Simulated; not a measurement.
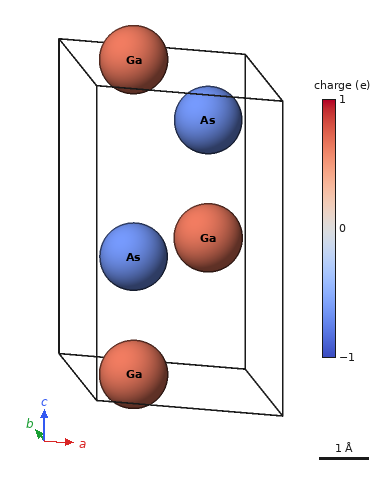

The crystal in a spheres-only representation, seen slightly off an axis. The edges of the simulation cell are marked. The atoms of this GaAs cell are coloured by their Bader charge.

Level of theory and settings: unnamed code, DFT PBEsol, scalar-relativistic, plane waves, PAW, E_cut = 420 eV, k-points on a 12×12×6 grid, Gaussian smearing of 0.02 eV, no spin polarisation.

Q: Give the charges by element.

A: Most positive: Ga; most negative: As. Charges: about Ga +0.7 e; As -0.7 e.

The structure was taken from a structure listed in the Materials Project. Earlier steps of the study may have refined or changed the cell and positions. The program was used for an electronic-structure calculation on it.

Run time: the PBEsol single point behind this needed 2.2 min of wall time on one thread of Intel Xeon Platinum 8259CL (Skylake/Cascade Lake). Shared host; development build.
